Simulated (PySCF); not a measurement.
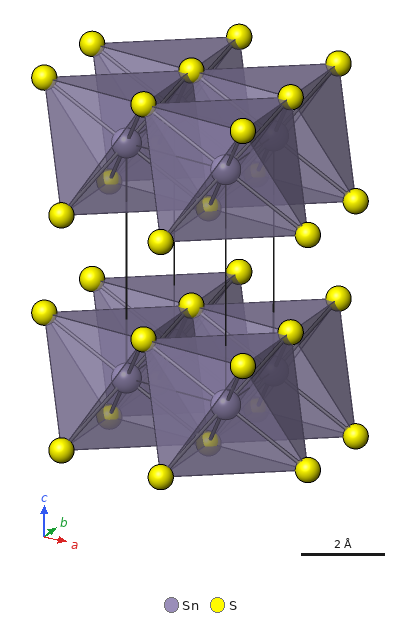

Fig. 1: The structure (polyhedral view of the cell of the calculation, seen slightly off an axis; polyhedra are completed across the faces of the cell).

# Charges calculation, with input and output: SnS2

- system: SnS2 (P-3m1, 3 atoms in the cell)
- method: Kohn-Sham DFT of a periodic cell in Gaussian orbitals, LDA, DZVP-MOLOPT-HYB/GTH-HYB (UZH), no spin polarisation (PySCF 2.14.0)

The structure derives from an entry of the Crystallography Open Database.

Input file:
```python
import json
import numpy as np
from pyscf.pbc import gto, scf, dft, df
from pyscf.pbc.tools import pyscf_ase
from ase import Atoms

atoms = Atoms(['Sn', 'S', 'S'],
              cell=[[3.639, 0.0, 0.0], [-1.8195, 3.1514664444, 0.0], [0.0, 0.0, 5.868]],
              scaled_positions=[[0.0, 0.0, 0.0], [0.6666666667, 0.3333333333, 0.75], [0.3333333333, 0.6666666667, 0.25]],
              pbc=True)
cell = pyscf_ase.cell_from_ase(atoms)
cell.basis = {'S': 'DZVP-MOLOPT-HYB-GTH-q6', 'Sn': 'DZVP-MOLOPT-HYB-GTH-q4'}
cell.pseudo = {'S': 'GTH-HYB-q6', 'Sn': 'GTH-HYB-q4'}
cell.ke_cutoff = 40  # hartree
cell.exp_to_discard = 0.05
cell.precision = 1e-08
cell.max_memory = 5040  # MB
cell.verbose = 4
cell.build()

res = {}
kpts = cell.make_kpts([2, 2, 1])
mf = dft.KRKS(cell, kpts, xc='LDA_X,LDA_C_PW')
mf = mf.density_fit()
mf.with_df._cderi_to_save = 'cderi.h5'
mf.with_df.build(j_only=False)
mf.grids = dft.gen_grid.UniformGrids(cell)
mf.conv_tol = 1e-07
mf.max_cycle = 60

mf.kernel()
res.update(converged=bool(mf.converged), e_tot=mf.e_tot, nelec=cell.nelectron, nao=cell.nao, mesh=list(map(int, cell.mesh)), a=cell.lattice_vectors().tolist(), coords=cell.atom_coords().tolist(),
           mo_energy=[np.real(x).tolist() for x in mf.mo_energy], mo_occ=[np.real(x).tolist() for x in mf.mo_occ])
res.update(kpts=cell.get_scaled_kpts(kpts).tolist())
res['parts'] = {k: float(np.real(v)) for k, v in mf.scf_summary.items() if np.isscalar(v)}
json.dump(res, open('results.json', 'w'))
if not mf.converged:
    raise SystemExit('SCF not converged')

print('levels (eV)')
for i, kp in enumerate(res['kpts'][:40]):
    print('k %7.4f %7.4f %7.4f  ' % tuple(kp), ' '.join('%.3f' % (x * 27.211386) for x in res['mo_energy'][i][:13]))

# Mulliken populations
dm, s = np.asarray(mf.make_rdm1()), np.asarray(mf.get_ovlp())
sites = cell.aoslice_by_atom()[:, 2:]
tot = np.einsum('kij,kji->i', dm, s).real / len(kpts)
res['mulliken'] = [cell.atom_charge(i) - tot[a0:a1].sum() for i, (a0, a1) in enumerate(sites)]
print('Mulliken charges', np.round(res['mulliken'], 5))
res['meta_lowdin'] = mf.mulliken_meta()[1].tolist()
res['done'] = True
json.dump(res, open('results.json', 'w'))
```

Run as:
```bash
OMP_NUM_THREADS=4 python -u run.py > log
```

Log:
```
Discarded 0 diffused primitive functions, 0 contracted functions

PySCF version 2.14.0

[INPUT] verbose = 4
[INPUT] num. atoms = 3
[INPUT] num. electrons = 16
[INPUT] charge = 0
[INPUT] spin (= nelec alpha-beta = 2S) = 0
[INPUT] symmetry False subgroup None
[INPUT] Mole.unit = angstrom
[INPUT] Symbol           X                Y                Z      unit          X                Y                Z       unit  Magmom
[INPUT]  1 Sn     0.000000000000   0.000000000000   0.000000000000 AA    0.000000000000   0.000000000000   0.000000000000 Bohr   0.0
[INPUT]  2 S      1.819500000182   1.050488814695   4.401000000000 AA    3.438356683990   1.985136156692   8.316684674211 Bohr   0.0
[INPUT]  3 S     -0.000000000182   2.100977629705   1.467000000000 AA   -0.000000000344   3.970272313980   2.772228224737 Bohr   0.0

nuclear repulsion = -22.3862482097251
number of shells = 9
number of NR pGTOs = 108
number of NR cGTOs = 39
basis = {'S': 'DZVP-MOLOPT-HYB-GTH-q6', 'Sn': 'DZVP-MOLOPT-HYB-GTH-q4'}
ecp = {}
lattice vectors  a1 [6.876713367, 0.000000000, 0.000000000]
                 a2 [-3.438356684, 5.955408471, 0.000000000]
                 a3 [0.000000000, 0.000000000, 11.088912899]
dimension = 3
low_dim_ft_type = None
Cell volume = 454.131
exp_to_discard = 0.05
rcut = 31.876220693221004 (nimgs = [6 6 3])
precision = 1e-08
pseudo = {'S': 'GTH-HYB-q6', 'Sn': 'GTH-HYB-q4'}
ke_cutoff = 40
    = [21 21 33] mesh (14553 PWs)

******** <class 'pyscf.pbc.df.df.GDF'> ********
auxbasis = None
exp_to_discard = 0.05
len(kpts) = 4
ETB for S: l = 0, exps = 0.24748136473734 * 2^n , n = 0..3
ETB for S: l = 1, exps = 0.24748136473734 * 2^n , n = 0..3
ETB for S: l = 2, exps = 0.24748136473734 * 2^n , n = 0..3
ETB for S: l = 3, exps = 0.24748136473734 * 2^n , n = 0..3
ETB for S: l = 4, exps = 0.24748136473734 * 2^n , n = 0..3
ETB for Sn: l = 0, exps = 0.11322098718468 * 2^n , n = 0..3
ETB for Sn: l = 1, exps = 0.11322098718468 * 2^n , n = 0..3
ETB for Sn: l = 2, exps = 0.11322098718468 * 2^n , n = 0..3
ETB for Sn: l = 3, exps = 0.11322098718468 * 2^n , n = 0..3
ETB for Sn: l = 4, exps = 0.11322098718468 * 2^n , n = 0..3

WARN: Even tempered Gaussians are generated as DF auxbasis for  S Sn

Drop 0 primitive fitting functions
make aux basis, num shells = 60, num cGTOs = 300
auxcell.rcut 18.186879837143387

******** <class 'pyscf.pbc.df.rsdf_builder._RSGDFBuilder'> ********
mesh = [ 9  9 13] (1053 PWs)
ke_cutoff = 5.779021330039188
omega = 0.2959847227955613
exclude_d_aux = True
exclude_dd_block = True
j2c_eig_always = False
has_long_range = True

******** <class 'pyscf.pbc.dft.krks.KRKS'> ********
method = KRKS
initial guess = minao
damping factor = 0
level_shift factor = 0
DIIS = <class 'pyscf.scf.diis.CDIIS'>
diis_start_cycle = 1
diis_space = 8
diis_damp = 0
SCF conv_tol = 1e-07
SCF conv_tol_grad = None
SCF max_cycles = 60
direct_scf = True
direct_scf_tol = 1e-13

******** PBC SCF flags ********
N kpts = 4
Exchange divergence treatment (exxdiv) = ewald
    madelung (= occupied orbital energy shift) = 0.23292285853421538
    Total energy shift due to Ewald probe charge = -1/2 * Nelec*madelung = -1.86338286827
DF object = <pyscf.pbc.df.df.GDF object>
XC functionals = LDA_X,LDA_C_PW
small_rho_cutoff = 0
Uniform grid, mesh = [21 21 33]
Set gradient conv threshold to 0.000316228

******** <class 'pyscf.pbc.df.rsdf_builder._RSNucBuilder'> ********
mesh = [11 11 17] (2057 PWs)
ke_cutoff = 10.273815697847445
omega = 0.40634636510965955
exclude_d_aux = False
exclude_dd_block = True
j2c_eig_always = False
has_long_range = True
nelec by numeric integration = 15.999999999999632
init E= -23.9930182388232
  HOMO = 0.197072138142  LUMO = 0.244204518761  gap/eV = 1.28254
nelec by numeric integration = 15.999999999932136
cycle= 1 E= -23.861341944171  delta_E= 0.132  |g|= 0.199  |ddm|= 5.67
  HOMO = 0.179236064868  LUMO = 0.244623886463  gap/eV = 1.77929
nelec by numeric integration = 15.999999999933712
cycle= 2 E= -23.8499630807556  delta_E= 0.0114  |g|= 0.409  |ddm|= 0.986
  HOMO = 0.187178710558  LUMO = 0.241230405088  gap/eV = 1.47082
nelec by numeric integration = 15.999999999926281
cycle= 3 E= -23.8647142976175  delta_E= -0.0148  |g|= 0.036  |ddm|= 0.715
  HOMO = 0.188924228935  LUMO = 0.242654711375  gap/eV = 1.46208
nelec by numeric integration = 15.999999999927965
cycle= 4 E= -23.8648254461311  delta_E= -0.000111  |g|= 0.0108  |ddm|= 0.0945
  HOMO = 0.188802797887  LUMO = 0.242697378358  gap/eV = 1.46655
nelec by numeric integration = 15.999999999928102
cycle= 5 E= -23.8648326124349  delta_E= -7.17e-06  |g|= 0.00732  |ddm|= 0.0429
  HOMO = 0.188770022887  LUMO = 0.242655715278  gap/eV = 1.46630
nelec by numeric integration = 15.999999999928065
cycle= 6 E= -23.8648381329002  delta_E= -5.52e-06  |g|= 0.000454  |ddm|= 0.0194
  HOMO = 0.188768092315  LUMO = 0.242645293781  gap/eV = 1.46607
nelec by numeric integration = 15.999999999928043
cycle= 7 E= -23.8648381560439  delta_E= -2.31e-08  |g|= 7e-05  |ddm|= 0.00131
  HOMO = 0.188765780912  LUMO = 0.242644051728  gap/eV = 1.46610
nelec by numeric integration = 15.999999999928043
Extra cycle  E= -23.8648381558165  delta_E= 2.27e-10  |g|= 8.35e-05  |ddm|= 0.000311
converged SCF energy = -23.8648381558165
levels (eV)
k  0.0000  0.0000  0.0000   -8.996 -6.756 -0.767 4.464 4.464 4.627 4.627 5.137 6.717 8.626 10.379 10.379 14.726
k  0.0000  0.5000  0.0000   -6.956 -6.385 -2.075 0.454 2.203 2.379 3.871 4.728 6.603 9.437 11.175 11.689 12.836
k  0.5000 -0.0000  0.0000   -6.956 -6.385 -2.075 0.454 2.203 2.379 3.871 4.728 6.603 9.437 11.175 11.689 12.836
k  0.5000  0.5000  0.0000   -6.956 -6.385 -2.075 0.454 2.203 2.379 3.871 4.728 6.603 9.437 11.175 11.689 12.836
Mulliken charges [ 0.75701 -0.37847 -0.37854]
 ** Mulliken pop on meta-lowdin orthogonal AOs **
 ** Mulliken pop  **
pop of  0 Sn 5s           1.23270
pop of  0 Sn 6s           0.00231
pop of  0 Sn 5px          0.37121
pop of  0 Sn 5py          0.37121
pop of  0 Sn 5pz          0.14859
pop of  0 Sn 6px          0.08588
pop of  0 Sn 6py          0.08588
pop of  0 Sn 6pz          0.07455
pop of  0 Sn 5dxy         0.01210
pop of  0 Sn 5dyz         0.00874
pop of  0 Sn 5dz^2        0.00984
pop of  0 Sn 5dxz         0.00984
pop of  0 Sn 5dx2-y2      0.00874
pop of  1 S 3s            1.73414
pop of  1 S 4s            0.00460
pop of  1 S 3px           1.67933
pop of  1 S 3py           1.67932
pop of  1 S 3pz           1.56584
pop of  1 S 4px           0.02330
pop of  1 S 4py           0.02330
pop of  1 S 4pz           0.02620
pop of  1 S 3dxy          0.00531
pop of  1 S 3dyz          0.01913
pop of  1 S 3dz^2         0.00428
pop of  1 S 3dxz          0.01913
pop of  1 S 3dx2-y2       0.00531
pop of  2 S 3s            1.73414
pop of  2 S 4s            0.00460
pop of  2 S 3px           1.67934
pop of  2 S 3py           1.67934
pop of  2 S 3pz           1.56586
pop of  2 S 4px           0.02330
pop of  2 S 4py           0.02330
pop of  2 S 4pz           0.02620
pop of  2 S 3dxy          0.00531
pop of  2 S 3dyz          0.01913
pop of  2 S 3dz^2         0.00428
pop of  2 S 3dxz          0.01913
pop of  2 S 3dx2-y2       0.00531
 ** Mulliken atomic charges  **
charge of    0Sn =      1.57840
charge of    1S =     -0.78918
charge of    2S =     -0.78923
```

Summary:

| quantity | value |
| --- | --- |
| outcome | converged |
| space group (tolerance 0.01 Å) | P-3m1 (164) |
| electrons treated | 16 |
| free energy | −649.3953 eV |
| total energy | −649.3953 eV |
| Fermi energy | 5.137 eV |
| gap on the k-point mesh | 1.47 eV |
| hardware | 4 threads of Intel Xeon @ 2.50GHz (Skylake/Cascade Lake), 189 GiB of memory available, shared host |
| wall time | 67 s (CPU time 4.1 min) |
| peak memory | 0.27 GiB |

Notes on the run: Even tempered Gaussians are generated as DF auxbasis for  S Sn. Points of doubt noted for this run: coarse mesh. The k-point mesh may be coarse for a cell of this size, so the results may not be converged.
